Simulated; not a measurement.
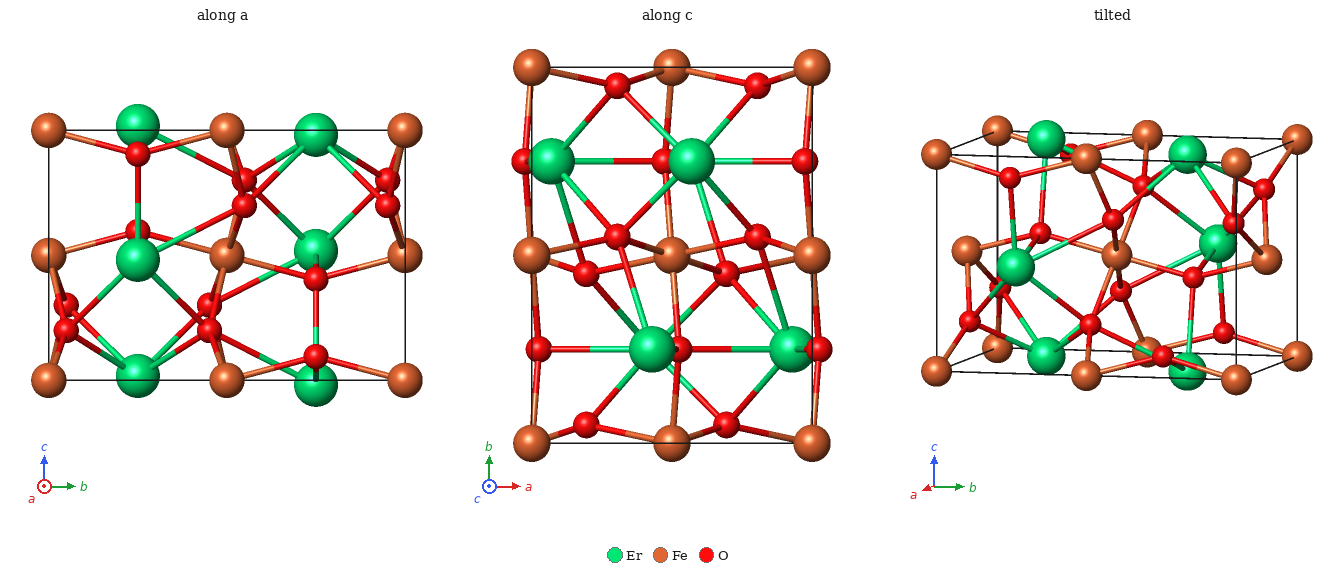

An orthographic ball-and-stick view of the structure, along the a axis, along the c axis and slightly off an axis. Atoms at the boundary of the conventional unit cell (the box) are drawn once for each face, edge or corner they touch.

The box has a = 5.576 Å, b = 7.478 Å, c = 5.247 Å, α = 90.00°, β = 90.00°, γ = 90.00°.

### What composition does the cell have?

ErFeO$_{3}$. The cell holds 4 Er, 4 Fe, 12 O, counting shared atoms by their share.

### Give the space group.

Pnma (No. 62), with Er on 4c, Fe on 4a, O on 8d and O on 4c.

Its origin is a structure listed in the Materials Project. Earlier steps of the study may have refined or changed the cell and positions. It was set up as input for a calculation with the program.

Run time: the PBE single point behind this was stopped at its time limit after 3.7 min of wall time on 8 threads of Intel Xeon Platinum 8488C (Sapphire Rapids). Shared host; development build.
